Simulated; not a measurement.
## Run report: Ba2N, band-structure calculation

System: Ba2N (3 atoms in the cell).
Method: DFT, LDA, all-electron LAPW, scalar-relativistic, no spin polarisation.

The structure derives from an entry of the Crystallography Open Database. Its volume is 0.96 times that of the source entry. It belongs to a series of runs on one base structure; here: volume scaled by 0.96.

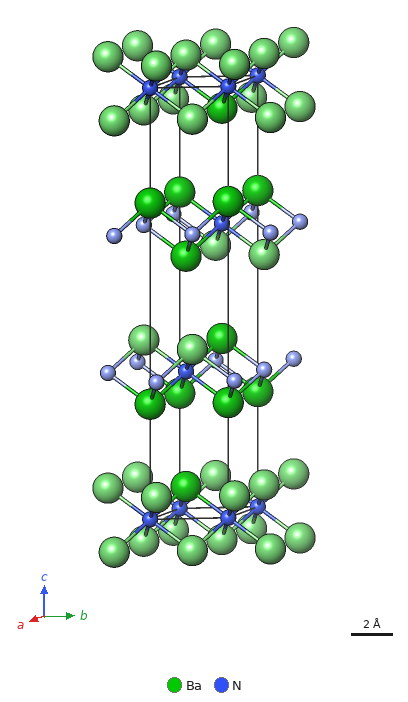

Figure 1. The structure as given in the input (ball-and-stick view of the cell 3 times as large as that of the calculation, set on its symmetry axes, seen slightly off an axis; neighbours outside the cell are drawn fainter). An atom can appear more than once, as a periodic image. Near neighbours in the periodic cell (some may lie outside the picture): Ba has 3 N at 2.69 Å; N has 6 Ba at 2.69 Å.

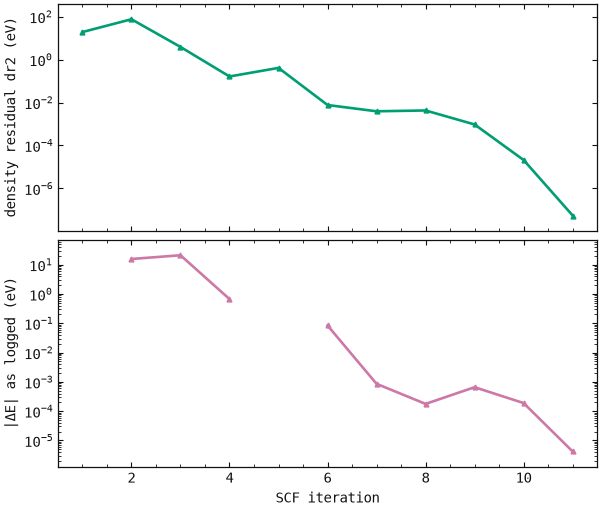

Figure 2. Convergence of the self-consistent field: density residual dr2 and size of the energy change against the SCF iteration. The residual falls unevenly and jumps up by a factor of two or more 2 times on the way down.

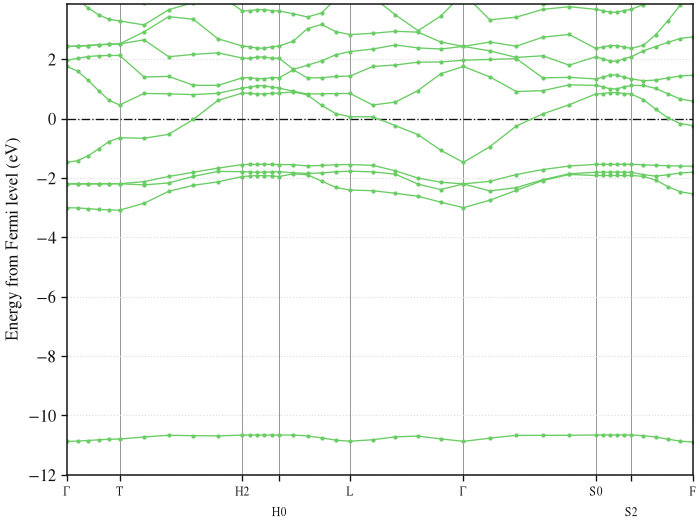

Figure 3. Band structure along Γ–T–H2–H0–L–Γ–S0–S2–F, with energies from the Fermi level. Bands cross the Fermi level: a metal at this level of theory.

The input and output of the run follow.

## The input
```yaml
crystal:
  lattice:
    - [1.9684309362, 1.1364741309, 7.2602028068]
    - [-1.9684309362, 1.1364741309, 7.2602028068]
    - [0.0, -2.2729482617, 7.2602028068]
  atoms:
    - { symbol: Ba, position: [0.2669, 0.2669, 0.2669] }
    - { symbol: Ba, position: [0.7331, 0.7331, 0.7331] }
    - { symbol: "N", position: [0.0, 0.0, 0.0] }
kpoints:
  mp_grid: { grid: [9, 9, 9] }
  band_path:
    path:
      - [0.0, 0.0, 0.0]
      - [0.5, 0.5, 0.5]
      - [0.8169979118, 0.1830020882, 0.5]
      - [0.5, -0.1830020882, 0.1830020882]
      - [0.5, 0.0, 0.0]
      - [0.0, 0.0, 0.0]
      - [0.3415010441, -0.3415010441, 0.0]
      - [0.6584989559, 0.0, 0.3415010441]
      - [0.5, 0.0, 0.5]
    npoints: 5
scf:
  occupations: { method: fermi_dirac, width: 0.02 }
hamiltonian:
  xc: lda
  pseudopotentials: { kind: all_electron, lapw: { basis_error: 0.001 } }
output:
  forces: true
  stress: true
  eigenvalues: true
```

Command:
```bash
dft run input.yaml --threads 1 --pin off --max-ram 4096MiB --backend cpu --events-out ev --progress --plain --runs-dir out
```

## What the program printed
```
LAPW: plane waves up to 7.238 Å⁻¹, error target 1.0e-3 eV per atom; small_component_spin mean_spin; N in spheres of 1.248 Å, 5 of its electrons in bands, Dirac shells []; Ba in spheres of 1.447 Å, 28 of its electrons in bands, Dirac shells [] (how accurate: hamiltonian.pseudopotentials.lapw.basis_error, Limitations)
Engine: dft, x86_64-unknown-linux-gnu
Pseudopotentials: kind: all_electron
Pseudopotential: Ba, LAPW, valence charge 28, lapw/all_electron/scalar/gaussian/Ba, Koelling and Harmon's equation, gaussian nucleus
Pseudopotential: N, LAPW, valence charge 5, lapw/all_electron/scalar/gaussian/N, Koelling and Harmon's equation, gaussian nucleus
Functional definition: SPW92
  exchange = slater_x
  correlation = pw_c
Crystal: 3 atoms, lattice volume = 97.450 Å³
Basis set: ecut = 199.58045069454369 eV, 611 PW (Γ), FFT grids on a1−a3, a2−a3, a3, exchange–correlation at level 2
Bands: 37, of which v1, the nominal top of the filled ones, is band 31 counted from 1 (30 counted from 0)
Symmetry: 12 space group operations
Space group: R-3m (ITA 166), of the structure as read, at distance tolerance 4.6e-5 Å
k-points: 85 of 729
Non-local potential: Ba, projectors of the file, none
Non-local potential: N, projectors of the file, none
Initial density: superposition of atomic densities (chi_scale 0.1, normalization cell, long waves kept (reshape's long-wave potential 0.27 eV rms))
Initial wavefunctions: plane waves of lowest kinetic energy (no species holds an atomic orbital)
Functional: x = slater, c = lda
iter 1 solved again at ethr=3.13e-2 eV; its pass at ethr=1.00e-1 eV (dr2=1.91e1 eV) is discarded
SCF iter   1: F=—  HF=-443893.011088 eV  |F-HF|=—  |Δ(HF+E_count)|=         —  Δρ=6.66e-2  dr2=1.91e1  ethr=3.13e-2  ⟨swp⟩=2.0  Hψ=20617  notcnv=0
preconditioner: auto → LDOS  [metal: Δε(μ)=0.027 eV  Ē_g=12.503 eV  σ=0.020 eV  W_gap=0.32  n_scr=28 (ndim 8)  ℏωp=16.4 eV  f_vac=0.021  D(μ)=2.60/eV (n_scr^D=22)  β→1.0]
SCF iter   2: F=—  HF=-443908.710657 eV  |F-HF|=—  |Δ(HF+E_count)|=    1.57e1  Δρ=1.51e-1  dr2=7.53e1  ethr=3.13e-2  ⟨swp⟩=3.9  Hψ=11042  notcnv=0  defer=3  recentre
SCF iter   3: F=—  HF=-443887.586447 eV  |F-HF|=—  |Δ(HF+E_count)|=    2.11e1  Δρ=2.63e-2  dr2=3.87e0  ethr=3.13e-2  ⟨swp⟩=3.0  Hψ=10198  notcnv=0
iter 4 solved again at ethr=2.69e-4 eV; its pass at ethr=6.34e-3 eV (dr2=1.64e-1 eV) is discarded
SCF iter   4: F=—  HF=-443886.913903 eV  |F-HF|=—  |Δ(HF+E_count)|=   6.73e-1  Δρ=9.91e-3  dr2=1.63e-1  ethr=2.69e-4  ⟨swp⟩=2.0  Hψ=18144  notcnv=0
SCF iter   5: F=—  HF=-443886.837741 eV  |F-HF|=—  |Δ(HF+E_count)|=         —  Δρ=1.20e-2  dr2=4.09e-1  ethr=2.68e-4  ⟨swp⟩=3.2  Hψ=11641  notcnv=0
the basis was enlarged: its passes take 5.9 MiB over the memory plan, 1 of 1 planned eigensolver slots
SCF iter   6: F=—  HF=-443886.753509 eV  |F-HF|=—  |Δ(HF+E_count)|=   8.42e-2  Δρ=2.20e-3  dr2=7.64e-3  ethr=2.68e-4  ⟨swp⟩=3.0  Hψ=10821  notcnv=0
SCF iter   7: F=—  HF=-443886.754367 eV  |F-HF|=—  |Δ(HF+E_count)|=   8.58e-4  Δρ=1.21e-3  dr2=3.90e-3  ethr=1.25e-5  ⟨swp⟩=3.0  Hψ=11070  notcnv=0
SCF iter   8: F=—  HF=-443886.754544 eV  |F-HF|=—  |Δ(HF+E_count)|=   1.77e-4  Δρ=1.13e-3  dr2=4.26e-3  ethr=6.39e-6  ⟨swp⟩=2.0  Hψ=10180  notcnv=0
SCF iter   9: F=—  HF=-443886.753886 eV  |F-HF|=—  |Δ(HF+E_count)|=   6.58e-4  Δρ=4.87e-4  dr2=9.50e-4  ethr=6.39e-6  ⟨swp⟩=2.0  Hψ=10090  notcnv=0
SCF iter  10: F=—  HF=-443886.753697 eV  |F-HF|=—  |Δ(HF+E_count)|=   1.89e-4  Δρ=6.85e-5  dr2=2.10e-5  ethr=1.56e-6  ⟨swp⟩=2.1  Hψ=10188  notcnv=0
SCF iter  11: F=-443886.753692 eV  HF=-443886.753692 eV  |F-HF|=3.08e-8  |Δ(HF+E_count)|=   4.20e-6  Δρ=5.96e-6  dr2=5.48e-8  ethr=3.44e-8  ⟨swp⟩=2.9  Hψ=10331  notcnv=0
SCF 1 converged in 11 iterations: F = -443886.753692 eV  dr2 = 5.48e-8
NSCF: frozen V_eff on 41 k-points
SCF converged after 11 iterations
Free energy (F): -443886.753692 eV
Harris-Foulkes:  -443886.753692 eV  (|F-HF|=3.08e-8)
Internal energy: -443886.750289 eV  (E = F + TS)
E sigma→0 (E₀):  -443886.751990 eV
Entropy (-TS):   -0.003404 eV (-1.135 meV/atom)
Fermi energy:    10.685321 eV
--- Per-component energies (eV) ---
  E_band       = -4362.217347
  E_kinetic    = 472745.016073
  E_xc         = -10622.617992
  E_electrostatic = -906009.148369  (all electrons and nuclei)
  E_smearing   = -0.003404  (= −TS)
  E_closure    = 0.000000  (closes the sum)
  E_atoms      = -443871.429642  (free atoms, spherical and without spin; not in F)
  Σ components = -443886.753692   (vs F -443886.753692, Δ=0.00e0)
  Basis errors (estimates in eV, not in F): energy 4.3e-4 per atom: plane waves 3.9e-4 (2.3e-4 summed), levels above the bands 5.4e-89, relativity 7.5e-9, radial functions 4.1e-5, core shells 9.7e-7; eigenvalues (radial functions only) 4.4e-6; not estimated: angular momenta, meshes, grids; target (lapw.basis_error) 1.0e-3; muffin-tin radii N 1.248 Å, Ba 1.447 Å
--- Forces (eV/Å), atoms counted from 1 ---
  atom   1  Ba     0.00000000    -0.00000000    -0.01536707
  atom   2  Ba     0.00000000     0.00000000     0.01536707
  atom   3  N     -0.00000000     0.00000000    -0.00000000
  max |Σ_I F_I| component: 2.63e-31 eV/Å
--- Stress (GPa, compression-positive) ---
       -1.155897       0.000000       0.000000
        0.000000      -1.155897       0.000000
        0.000000       0.000000       0.401532
  P = ⅓ Tr σ = -0.6368 GPa (-6.368 kbar)
--- Band table (eV; the first three rows and the last of 85) ---
  k-point 0: bands = ["-226.2370", "-226.2370", "-163.6246", "-163.6246", "-163.6246", "-163.6246", "-163.6142", "-163.6142", "-72.7641", "-72.7641", "-72.7641", "-72.7641", "-72.7538", "-72.7537", "-72.7489", "-72.7489", "-72.7488", "-72.7488", "-17.4004", "-17.1732", "-4.0158", "-2.0479", "-2.0479", "-1.9600", "-1.9047", "-1.9047", "-0.1870", "7.6850", "8.4850", "8.4850", "9.2112", "12.4404", "12.6516", "13.1168", "13.1168", "14.9065", "14.9065"]
  k-point 1: bands = ["-226.2370", "-226.2370", "-163.6246", "-163.6246", "-163.6246", "-163.6246", "-163.6142", "-163.6142", "-72.7641", "-72.7641", "-72.7641", "-72.7641", "-72.7538", "-72.7537", "-72.7489", "-72.7489", "-72.7488", "-72.7488", "-17.3777", "-17.1627", "-3.9927", "-2.2758", "-2.1100", "-2.0890", "-1.9300", "-1.9128", "-0.0881", "7.9076", "8.2790", "8.5569", "9.6858", "12.1260", "12.6228", "12.9991", "13.2976", "14.0540", "14.7409"]
  k-point 2: bands = ["-226.2370", "-226.2370", "-163.6246", "-163.6246", "-163.6246", "-163.6246", "-163.6142", "-163.6142", "-72.7641", "-72.7641", "-72.7641", "-72.7640", "-72.7537", "-72.7537", "-72.7489", "-72.7489", "-72.7488", "-72.7488", "-17.3175", "-17.1375", "-3.9785", "-2.7136", "-2.3786", "-2.2421", "-1.9546", "-1.9525", "-0.0035", "8.0867", "8.5889", "8.7136", "10.2255", "11.5308", "12.5424", "13.1265", "13.5605", "13.7544", "14.9632"]
  k-point 84: bands = ["-226.2370", "-226.2370", "-163.6246", "-163.6246", "-163.6246", "-163.6246", "-163.6142", "-163.6142", "-72.7641", "-72.7641", "-72.7641", "-72.7641", "-72.7537", "-72.7537", "-72.7489", "-72.7489", "-72.7488", "-72.7488", "-17.3720", "-17.1689", "-3.9383", "-2.3087", "-2.1086", "-2.0900", "-2.0085", "-1.9143", "-0.0391", "7.8372", "8.4612", "8.5599", "10.0124", "11.5353", "12.0931", "13.4156", "13.4789", "13.9107", "14.5319"]
```

## Key numbers

```csv
quantity,value
outcome,converged
space group (tolerance 0.01 Å),R-3m (166)
electrons in bands,61
free energy,−443886.7537 eV
Fermi energy,10.685 eV
pressure,−0.64 GPa
electronic character,metal
largest force (length of the vector),0.015 eV/Å
hardware,"1 thread of Intel Xeon (Sapphire Rapids), 64 GiB of memory available, shared host"
wall time,45 s
peak memory,0.59 GiB
```

The cell holds an odd number of electrons but the run has no spin polarisation.
